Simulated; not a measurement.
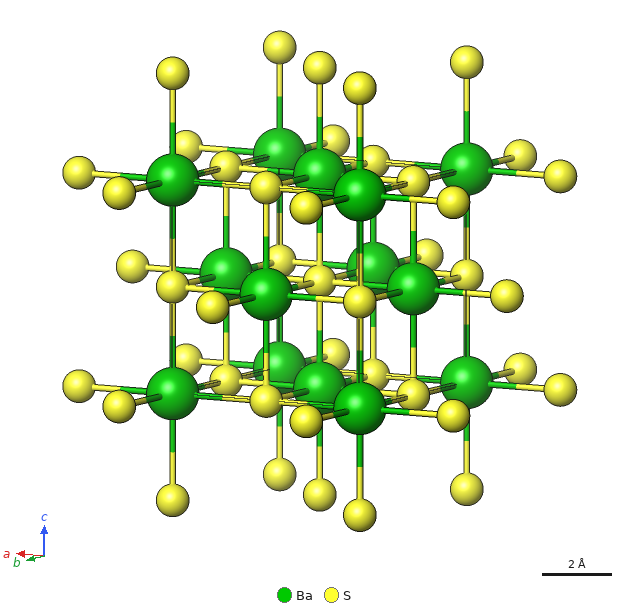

Shown here is a ball-and-stick view of the crystal, taken from a general direction. The wireframe shows the conventional unit cell. A few atoms beyond the faces are included. Cell: a = 6.301 Å, b = 6.301 Å, c = 6.301 Å, α = 90.00°, β = 90.00°, γ = 90.00°.

In words:

The material is BaS. It is face-centred cubic, space group Fm-3m (No. 225). The prototype is rock salt (NaCl type). In the cell are 4 Ba, 4 S, which makes 4 formula units. The coordination shell of Ba holds six S in an octahedral arrangement at about 3.2 Å. Around each S lie six Ba in an octahedral arrangement at about 3.2 Å. The bonds build a three-dimensional framework.

The structure comes from a structure as deposited in the Crystallography Open Database. The cell was then strained or its atoms displaced on purpose. The program was used for an electronic-structure calculation on it.

Run time: the run behind this (2 atoms in its input) took 1.6 s of wall time on one thread of AMD EPYC 9R45 (Zen 5), with a peak memory of 0.38 GiB. The host was shared, and the program was a development build.
